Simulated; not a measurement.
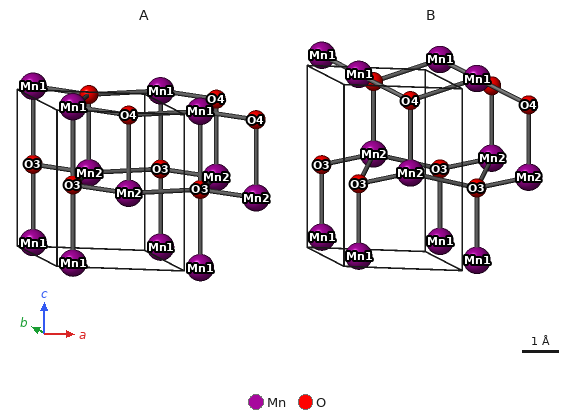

Two geometries of a crystal of MnO (set up in P6_3mc), drawn at one scale. One is the start of a relaxation, the other its converged end. The picture is a ball-and-stick view of the cell of the calculation, repeated 2 × 2 × 1 with one cell outlined, seen slightly off an axis.

All numbers below come from DFT r2SCAN, scalar-relativistic, plane waves, PAW. (plane-wave cutoff 500 eV; k-point mesh 12 × 12 × 8; occupations gaussian; smearing width 0.1 eV; collinear spin; cell relaxed at fixed volume; force threshold 0.01 eV/Å; at most 30 steps)

Q: Which geometry has the lower energy?

A: Structure A is the relaxed one. Case: volume × 0.94, shape and atoms relaxed. After 6 accepted moves (7 points after the start) the energy has fallen by 25.9 meV per atom. Largest force component: 0.016 eV/Å at the start, 0.00021 eV/Å at the end. Pressure: 8.63 GPa at the start and 1.09 GPa at the end. The SCF was repeated once at an unchanged geometry on a basis and grid sized afresh for the cell, which shifted the energy by 0.4 meV per atom at most. The largest moves relative to the cell, 0.23 Å, are those of Mn1, Mn2, O3 and O4. Mn1 goes along −c. Largest moves by element: Mn 0.23 Å, O 0.23 Å. The drawn cell changes at constant volume: a = b 3.377 → 3.643 Å (+7.9 %), c 5.150 → 4.427 Å (−14.0 %). Some distances before and after: Mn1–O3 3.100 → 2.214 Å, Mn1–O3 (another image) 2.050 → 2.214 Å, Mn1–O4 2.019 → 2.103 Å. New near contacts form, among them: Mn1–O3 (3.10 → 2.21 Å), Mn2–O4 (3.10 → 2.21 Å). Among the angles between lasting bonds that change: O3–Mn1–O4 105.1° → 90.0°, Mn1–O4–Mn2 105.1° → 90.0°, Mn1–O4–Mn1 113.5° → 120.0°. The space group (tolerance 0.01 Å) goes from P6_3mc (No. 186) to P6_3/mmc (No. 194). The run may lie on a higher electronic state than the lowest, so the end point isn't shown to be the ground-state structure. Cost: 3.8 min on 1 thread of AMD EPYC 9R45 96-Core Processor (Zen 5), with other jobs on the host, peak memory 0.73 GiB.
